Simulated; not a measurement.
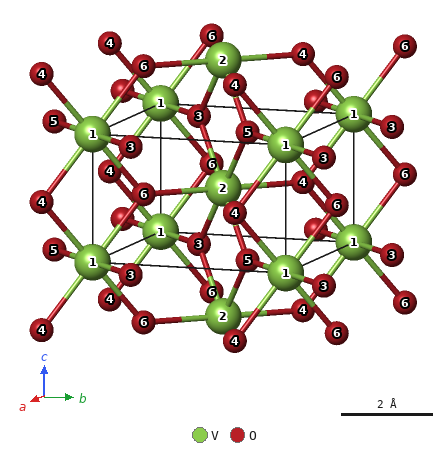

This is the input geometry for a relaxation of a crystal of VO2 (set up in P4_2/mnm). The picture is a ball-and-stick view of the cell of the calculation, seen slightly off an axis.

Level of theory: DFT PBE, scalar-relativistic, plane waves, PAW.

Input file:
```yaml
crystal:
  lattice:
    - [4.53, 0.0, 0.0]
    - [0.0, 4.53, 0.0]
    - [0.0, 0.0, 2.869]
  atoms:
    - { symbol: V, position: [0.0, 0.0, 0.0], spin: 0.91 }
    - { symbol: V, position: [0.5, 0.5, 0.5], spin: 0.91 }
    - { symbol: O, position: [0.305, 0.305, 0.0] }
    - { symbol: O, position: [0.195, 0.805, 0.5] }
    - { symbol: O, position: [0.695, 0.695, 0.0] }
    - { symbol: O, position: [0.805, 0.195, 0.5] }
basis:
  ecutwfc: 420
kpoints:
  mp_grid: { grid: [8, 8, 12] }
hamiltonian:
  xc: pbe
scf:
  occupations: { method: gaussian, width: 0.1 }
output:
  forces: true
  stress: true
  eigenvalues: true
  populations: true
  write_density: true
  write_potential: true
  elf: true
  volumetric_format: npy
magnetization:
  spin_polarized: true
relax:
  adjacent_minimum: "off"
  f_tol: 0.005
  max_steps: 80
  cell: { stress_tol: 0.05 }
```

Command:
```bash
dft run input.yaml --threads 8 --pin off --max-ram 20480MiB --backend cpu --events-out ev --progress --plain --runs-dir out
```

> Predict the outcome.

After 4 accepted moves (6 points after the start) the energy has fallen by 9.7 meV per atom. Largest force component: 0.4 eV/Å at the start, under 0.0001 eV/Å at the end. The pressure goes from 4.50 to 0.01 GPa. The SCF was repeated twice at an unchanged geometry on a basis and grid sized afresh for the cell, which shifted the energy by 0.8 meV per atom at most. The largest moves relative to the cell, 0.032 Å, are those of O3, O4, O5 and O6. O6 goes along [−1 1 0]. V stays in place. The drawn cell changes as follows: a = b 4.530 → 4.584 Å (+1.2 %), c 2.869 → 2.838 Å (−1.1 %); the volume changes by +1.3 %. Near-neighbour distances that change, for instance: V1–V1 2.869 → 2.838 Å, V1–O4 1.902 → 1.922 Å, V1–O3 1.954 → 1.945 Å. Bond angles that change, for instance: O4–V1–O4 97.9° → 95.2°, V2–O3–V2 97.9° → 95.2°, O4–V1–O6 82.1° → 84.8°. The space group stays P4_2/mnm (No. 136). Cost: 30 s on 8 threads of Arm Neoverse V1 (shared host), peak memory 0.68 GiB.

History of the run:

| step | E − E(0), meV/atom | largest force component, eV/Å | pressure, GPa | volume, Å³/atom | note |
| --- | --- | --- | --- | --- | --- |
| 0 | 0.00 | 0.4016 | 4.50 | 9.812 |  |
| 1 | -7.86 | 0.1656 | 1.24 | 9.917 |  |
| 2 | -8.55 | 0.0680 | -0.03 | 9.950 |  |
| 3 | -8.93 | 0.0016 | -0.02 | 9.933 |  |
| 4 | -9.73 | 0.0017 | 0.12 | 9.933 | same geometry, new basis |
| 5 | -9.71 | 0.0000 | 0.00 | 9.938 |  |
| 6 | -9.73 | 0.0000 | 0.01 | 9.938 | same geometry, new basis |

The end point in the same view:

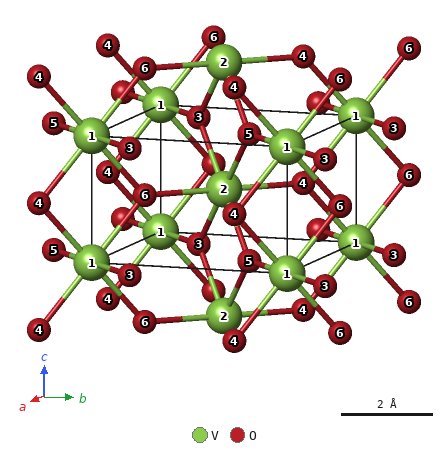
